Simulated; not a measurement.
System: zincblende AgI, space group F-43m, 2 atoms in the primitive cell, in a cell relaxed beforehand; cubic a = 6.450 Å. Here all lengths are changed by ±0.5 %, and the atoms are carried along without relaxing. PBEsol, built-in PAW set, no spin polarisation, no spin-orbit coupling, 8×8×8 k mesh, 420 eV cutoff, fixed occupations.

Unstrained, the conduction levels that are followed lie 1.20 eV (Γ), 2.64 eV (L) and 3.43 eV (X) above the valence top at Γ.

Question: How will the band edges respond?

Answer: For each 1 % of strain: +3 meV at Γ, +19 meV at L and +86 meV at X. Over dlnV = 3 % that gives deformation potentials of +0.1 eV at Γ, +0.6 eV at L and +2.9 eV at X, against the valence top.

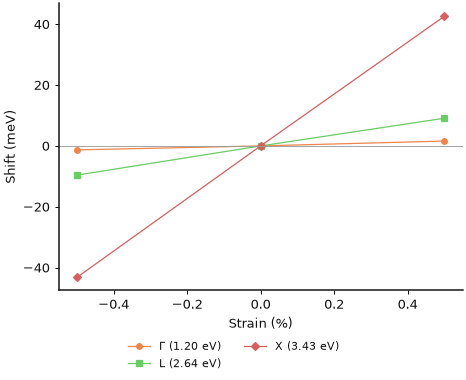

Shifts of the lowest conduction level at the points named, against the centre of the valence top at Γ (unstrained energies in the legend).

Spin-orbit coupling is left out, which matters for I. The PAW data sets were made with another functional. LDA, GGA and most meta-GGA functionals understate gaps.

Timing: 3 timed runs behind this (inputs of 2 atoms) took 3.9 to 4.1 s of wall time each, on one thread of Intel Xeon Platinum 8488C (Sapphire Rapids). The hosts were shared with other jobs. The program was a development build.
